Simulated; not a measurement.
# A series of single points on TiSi

System: TiSi (Pc, 8 atoms in the cell).
Method: DFT PBEsol, scalar-relativistic, plane waves, PAW, no spin polarisation.

The 7 runs differ only in the geometry, by a shift of atoms along one path in a fixed cell. The shift s is measured from run 4: Si5 moves along the Cartesian direction (0.71, −0.71, 0.00), and Si6, Si7 and Si8 with it in fixed proportion. The structure derives from a Materials Project entry.

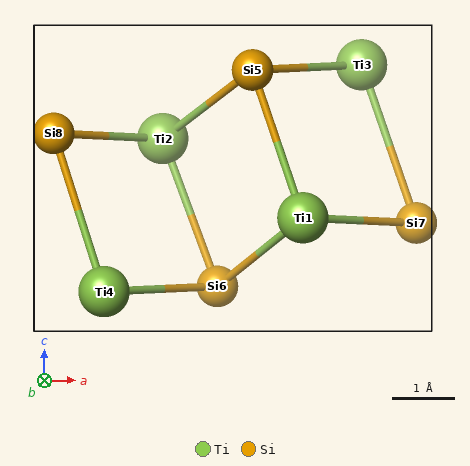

Figure 1. The structure of run 4 (ball-and-stick view of the cell of the calculation, along the b axis; atoms are numbered from 1 in the order of the input). An atom can appear more than once, as a periodic image.

### Input of run 4
```yaml
crystal:
  lattice:
    - [6.451812862, 0.0, 0.0]
    - [0.0, 3.6224438893, 0.0]
    - [0.0, 0.0, 4.9637974124]
  atoms:
    - { symbol: Ti, position: [0.6761122807, 0.25, 0.3705866206] }
    - { symbol: Ti, position: [0.3238877193, 0.75, 0.6294133794] }
    - { symbol: Ti, position: [0.8238877193, 0.75, 0.8705866206] }
    - { symbol: Ti, position: [0.1761122807, 0.25, 0.1294133794] }
    - { symbol: Si, position: [0.5496010377, 0.2402399209, 0.8536272412] }
    - { symbol: Si, position: [0.4613587777, 0.7402399209, 0.1463727588] }
    - { symbol: Si, position: [0.9613587777, 0.7402399209, 0.3536272412] }
    - { symbol: Si, position: [0.0496010377, 0.2402399209, 0.6463727588] }
basis:
  ecutwfc: 420
kpoints:
  mp_grid: { grid: [6, 12, 8] }
hamiltonian:
  xc: pbesol
scf:
  occupations: { method: gaussian, width: 0.15 }
output:
  forces: true
  stress: true
  eigenvalues: true
```

Command:
```bash
dft run input.yaml --threads 2 --pin off --max-ram 5120MiB --backend cpu --events-out ev --progress --plain --runs-dir out
```

Lattice vectors (Å) and fractional positions of run 4:
```
   6.451813    0.000000    0.000000
   0.000000    3.622444    0.000000
   0.000000    0.000000    4.963797
Ti  0.676112  0.250000  0.370587
Ti  0.323888  0.750000  0.629413
Ti  0.823888  0.750000  0.870587
Ti  0.176112  0.250000  0.129413
Si  0.549601  0.240240  0.853627
Si  0.461359  0.740240  0.146373
Si  0.961359  0.740240  0.353627
Si  0.049601  0.240240  0.646373
```

Run 6 differs from it as follows:
```diff
-    - { symbol: Si, position: [0.5496010377, 0.2402399209, 0.8536272412] }
-    - { symbol: Si, position: [0.4613587777, 0.7402399209, 0.1463727588] }
-    - { symbol: Si, position: [0.9613587777, 0.7402399209, 0.3536272412] }
-    - { symbol: Si, position: [0.0496010377, 0.2402399209, 0.6463727588] }
+    - { symbol: Si, position: [0.5578208993, 0.2255998021, 0.8536272412] }
+    - { symbol: Si, position: [0.4695786393, 0.7255998021, 0.1463727588] }
+    - { symbol: Si, position: [0.9695786393, 0.7255998021, 0.3536272412] }
+    - { symbol: Si, position: [0.0578208993, 0.2255998021, 0.6463727588] }
```

### Results, with one run withheld

```csv
run,shift s of Si5 (Å),"free energy per atom, from the lowest run given (meV)",pressure (GPa),force along the path (eV/Å)
1,−0.2500,97.80,2.47,8.135
2,−0.1500,22.87,0.62,3.925
3,−0.0250,0.00,0.05,−0.970
4,0.0000,4.55,0.16,−1.945
5,0.0250,12.17,0.35,−2.929
6,0.0750,?,?,?
7,0.1000,53.77,1.38,−5.976
```

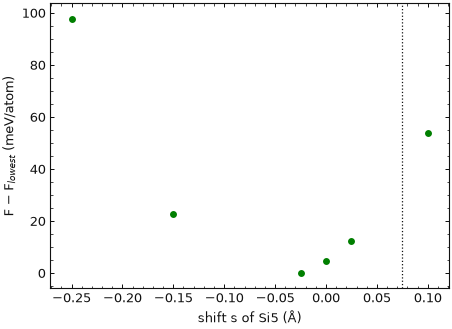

Figure 2. Free energy per atom of the runs given; the dotted line marks run 6.

What should run 6 give?

A cubic polynomial in the coordinate, fitted to the 6 runs given, misses them by at most 0.12 meV per atom. With x = s + 0.0500, it reads F = −1.7195 + 2.2079 x + 2471.1 x² − 138.44 x³ (meV per atom). At run 6 it gives 36.90 meV per atom, and the run itself gives 36.72. The slope of the fit gives a force −dF/ds of −4.908 eV/Å along the path (summed over the atoms that move), and the printed forces give −4.940 eV/Å. The fit has its minimum at s = −0.0504 Å.

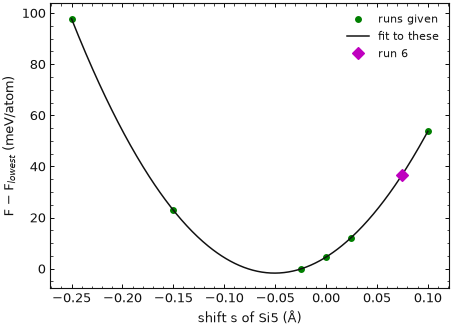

Figure 3. The fit and the withheld run.

### Output, shortened to warnings, some set-up lines, iterations and results (run 6)
```
Basis set: ecut = 420 eV, 2265 PW (Γ), exchange–correlation on 90×50×72 points (8 copies of the dense FFT grid, shifted against one another)
Symmetry: 2 space group operations
k-points: 190 of 576 (time reversal used)
Initial density: superposition of atomic densities (neutral atoms: chi_scale 0, normalization atom), corrected by the library's trained network
[...]
SCF iter   1: F=—  HF=-12388.108060 eV  |F-HF|=—  |Δ(HF+E_count)|=         —  Δρ=5.19e-3  dr2=3.35e-2  ethr=1.77e-3  ⟨swp⟩=5.7  Hψ=31440  notcnv=0
SCF iter   2: F=—  HF=-12388.100250 eV  |F-HF|=—  |Δ(HF+E_count)|=   7.81e-3  Δρ=2.81e-3  dr2=1.13e-2  ethr=5.24e-5  ⟨swp⟩=1.7  Hψ=9438  notcnv=0
SCF iter   3: F=—  HF=-12388.097019 eV  |F-HF|=—  |Δ(HF+E_count)|=   3.23e-3  Δρ=4.60e-4  dr2=3.90e-4  ethr=1.77e-5  ⟨swp⟩=2.0  Hψ=10245  notcnv=0
SCF iter   4: F=—  HF=-12388.096895 eV  |F-HF|=—  |Δ(HF+E_count)|=   1.24e-4  Δρ=1.25e-4  dr2=2.29e-5  ethr=6.09e-7  ⟨swp⟩=2.0  Hψ=10290  notcnv=0
SCF iter   5: F=—  HF=-12388.096913 eV  |F-HF|=—  |Δ(HF+E_count)|=   1.86e-5  Δρ=4.66e-5  dr2=3.20e-6  ethr=3.58e-8  ⟨swp⟩=2.0  Hψ=10346  notcnv=0
SCF iter   6: F=—  HF=-12388.096912 eV  |F-HF|=—  |Δ(HF+E_count)|=   7.04e-7  Δρ=1.47e-5  dr2=2.67e-7  ethr=5.00e-9  ⟨swp⟩=3.0  Hψ=14323  notcnv=0
SCF iter   7: F=-12388.096912 eV  HF=-12388.096912 eV  |F-HF|=2.60e-9  |Δ(HF+E_count)|=   6.58e-8  Δρ=2.47e-6  dr2=7.34e-9  ethr=1.56e-10  ⟨swp⟩=9.3  Hψ=31000  notcnv=0
SCF 1 converged in 7 iterations: F = -12388.096912 eV  dr2 = 7.34e-9
SCF converged after 7 iterations
Free energy (F): -12388.096912 eV
Harris-Foulkes:  -12388.096912 eV  (|F-HF|=2.60e-9)
Internal energy: -12388.071683 eV  (E = F + TS)
E sigma→0 (E₀):  -12388.084297 eV
Entropy (-TS):   -0.025230 eV (-3.154 meV/atom)
Fermi energy:    13.135365 eV
--- Per-component energies (eV) ---
  E_band       = -528.085907
  E_kinetic    = 1270.067572
  E_local      = -3680.696139  (includes V_loc(G=0)·N_el)
  E_nonlocal   = 142.146010
  E_hartree    = 1561.054395
  E_xc         = -616.850664
  E_vxc        = -688.180627  (∫ρ·V_xc dr)
  E_paw        = -6087.085361  (= ΣΔE_a)
  E_vpaw       = -693.532746  (= ΣTr[D̂ρ^β])
  E_aug_tail   = 0.000462  (compensation charges beyond the density's cutoff)
  E_ewald      = -4977.391738
  E_core_change = 0.683780  (= ΣΔE_core)
  E_smearing   = -0.025230  (= −TS)
  E_closure    = -0.000000  (closes the sum)
  Σ components = -12388.096912   (vs F -12388.096912, Δ=0.00e0)
--- Forces (eV/Å), atoms counted from 1 ---
  atom   1  Ti     0.83145311    -0.81884851     0.20090406
  atom   2  Ti     0.95495027    -0.88753708     0.10915897
  atom   3  Ti     0.95495027    -0.88753708    -0.10915897
  atom   4  Ti     0.83145311    -0.81884851    -0.20090406
  atom   5  Si    -0.89290155     0.87264296    -0.03748281
  atom   6  Si    -0.89350651     0.83374242    -0.10384055
  atom   7  Si    -0.89350651     0.83374242     0.10384055
  atom   8  Si    -0.89290155     0.87264296     0.03748281
  max |Σ_I F_I| component: 9.35e-6 eV/Å
--- Stress (GPa, compression-positive) ---
        1.272963      -1.180258       0.000000
       -1.180258       1.110155       0.000000
        0.000000       0.000000       0.504362
  P = ⅓ Tr σ = 0.9625 GPa (9.625 kbar)
```

Time and hardware: 7 timed runs behind this (PBEsol single point; inputs of 8 atoms) needed 76 to 77 s of wall time each (median 76 s), on 2 threads of Arm Neoverse N1. The hosts were shared, so the times are rough. The program was a development build.
